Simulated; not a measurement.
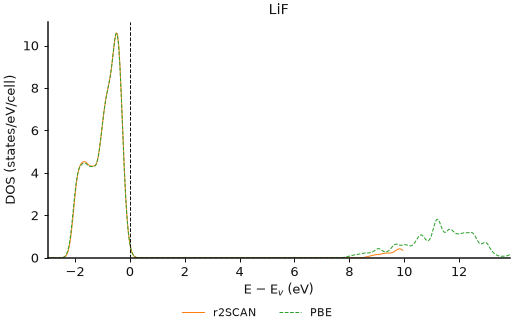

Total densities of states of LiF, space group P6_3mc (No. 186), 4 atoms in the cell, by two methods on the same cell. The curves are built from the levels of the k mesh with Gaussians 0.3 eV wide, which also blur the band edges. Each is counted from its own valence-band top.

> What changes from one method to the other?

r2SCAN gives a gap of 8.58 eV and PBE gives a gap of 7.85 eV.

Settings. r2SCAN: DFT, r2SCAN, plane waves, PAW, no spin polarisation, 12×12×6 k mesh, 500 eV cutoff. PBE: DFT, PBE, plane waves, PAW, no spin polarisation, 12×12×6 k mesh, 420 eV cutoff, Fermi-Dirac smearing of 0.02 eV.

Timing: of two timed runs behind this (inputs of 4 atoms), the shorter took 1.4 s of wall time and the longer 2.7 s, on 4 threads of Arm Neoverse V1. The hosts were shared with other jobs. The program was a development build.
